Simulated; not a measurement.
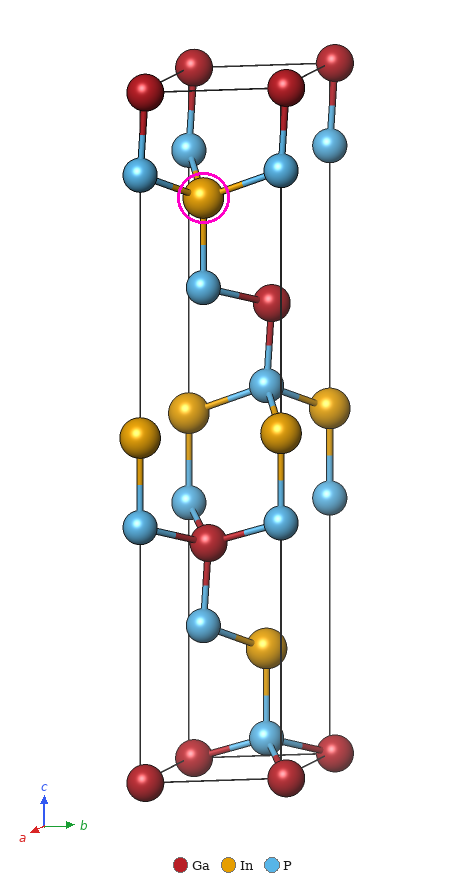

Drawn in the ball-and-stick manner and seen slightly off an axis. The box is the drawn cell (a repeat of the simulation cell); atoms on or close to its faces, edges and corners are drawn wherever they repeat.

Cell parameters: a = 4.05 Å, b = 4.05 Å, c = 19.90 Å, α = 90.00°, β = 90.00°, γ = 120.00°.

> What ratio of elements does the structure have?

InGaP2. The cell holds 3 In, 3 Ga, 6 P, counting shared atoms by their share.

> Describe the circled atom and its bonds.

It is an indium atom, bonded to four P in a tetrahedral arrangement at about 2.5 to 2.6 Å.

> What does the coordination shell of Ga look like?

Each Ga has four P in a distorted tetrahedral arrangement at about 2.3 to 2.6 Å.

> How do the bonded atoms link up through the crystal?

The bonds build a three-dimensional framework.

It goes back to a structure listed in the Materials Project. The cell was then strained or its atoms displaced on purpose. It was run through an electronic-structure code as a DFT input.

At this level of theory the run's own cell isn't at rest (force components up to 1.1 eV/Å), so its distances can differ from those at equilibrium, the more so the softer the solid.

The r2SCAN single point behind this (4 atoms in its input) took 6.2 min of wall time on 2 threads of Intel Xeon at 2.5 GHz (Skylake/Cascade Lake), with a peak memory of 2 GiB. Command: `dft run input.yaml --threads 2 --pin off --max-ram 5120MiB --backend cpu --events-out ev --progress --plain --runs-dir out`. The host was shared with other jobs. The program was a development build.
